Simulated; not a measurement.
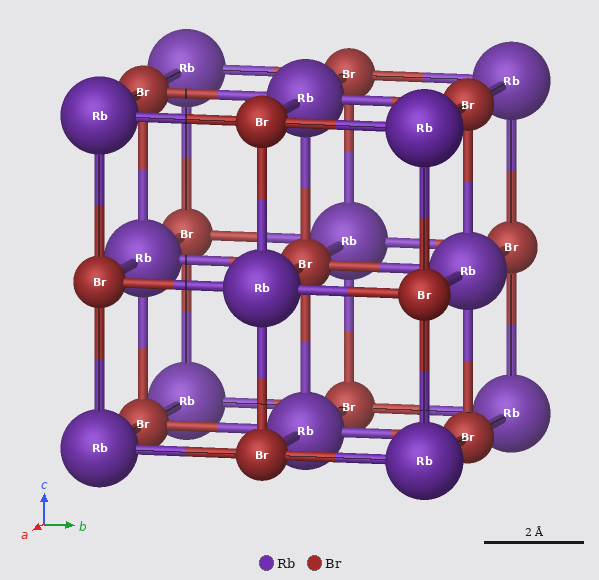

A ball-and-stick rendering, viewed slightly off an axis. The lines enclose the conventional unit cell; boundary atoms appear with their images. Cell: a = 6.81 Å, b = 6.81 Å, c = 6.81 Å, α = 90.00°, β = 90.00°, γ = 90.00°.

About the cell: it is a structure as deposited in the Crystallography Open Database, scaled to 97.0 % of the listed volume, and it is unrelaxed. A calculation with the program used it as input.

Q: Give a description of the structure.

A: The material is RbBr. Its lattice is face-centred cubic, its space group Fm-3m (No. 225). The structure is of the kind named rock salt (NaCl type). The cell has 8 atoms, namely 4 Rb, 4 Br. The coordination shell of Rb holds six Br in an octahedral arrangement at about 3.4 Å. The neighbours of Br are six Rb in an octahedral arrangement at about 3.4 Å. The bonds build a three-dimensional framework.

The numbers come from DFT, PAW plane waves, r2SCAN, using plane waves up to 500 eV, k-points about 0.23 Å⁻¹ apart, Fermi-Dirac smearing of 0.1 eV, no spin polarisation.

Q: Metal or not?

A: An insulator at this level, with a gap of 5.03 eV on the k-mesh.

Q: List the Bader charges.

A: Rb +0.84 e; Br -0.84 e.

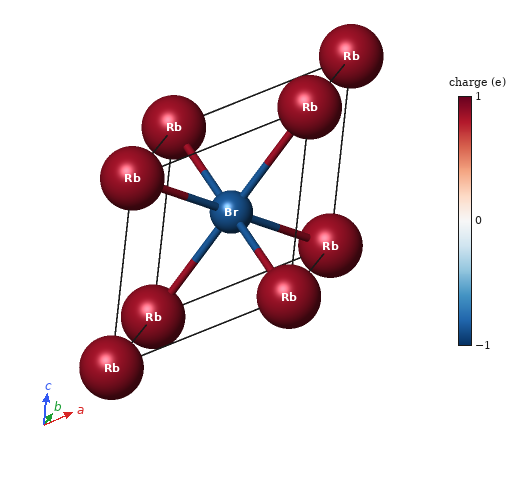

The atoms coloured by those charges. The run's cell of 2 atoms is drawn, so axes and origin can differ from the first picture.

Q: Is this an equilibrium geometry for the method given?

A: No. All forces vanish to within 0.01 eV/Å. The pressure is 0.8 GPa, so the cell would expand.

The run behind this (2 atoms in its input) needed 27 s (wall time) on one thread (processor not recorded). The program was a development build.
